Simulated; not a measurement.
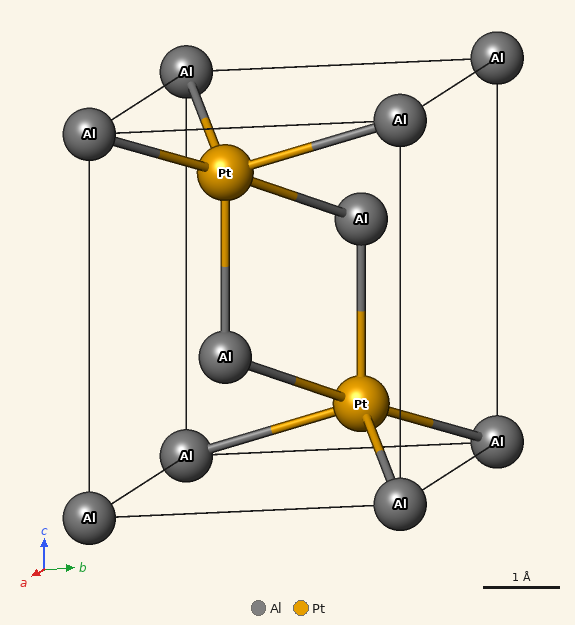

A ball-and-stick rendering, viewed slightly off an axis. Atoms at the boundary of the conventional unit cell (the box) are drawn once for each face, edge or corner they touch.

Connected in the drawing: Al–Pt up to 2.79 Å (cut-off distances).

### What is the chemical formula?

Al₃Pt₂. The cell holds 3 Al, 2 Pt, counting shared atoms by their share.

### Identify the Bravais lattice.

Primitive hexagonal lattice; the crystal system is trigonal.

### Determine the space group.

P-3m1 (No. 164), with Al on 1a, Al on 2d and Pt on 2d.

### What kind of network do the bonds form?

The bonds build a three-dimensional framework.

The initial geometry was a structure listed in the Materials Project. Earlier steps of the study may have refined or changed the cell and positions. It was run through an electronic-structure code as a DFT input.

Timing: the PBE single point behind this (5 atoms in its input) took 4.5 s of wall time on one thread (processor not recorded). Command: `dft run input.yaml --threads 1 --pin off --max-ram 1331MiB --backend cpu --events-out ev --progress --plain --runs-dir out`. The program was a development build.
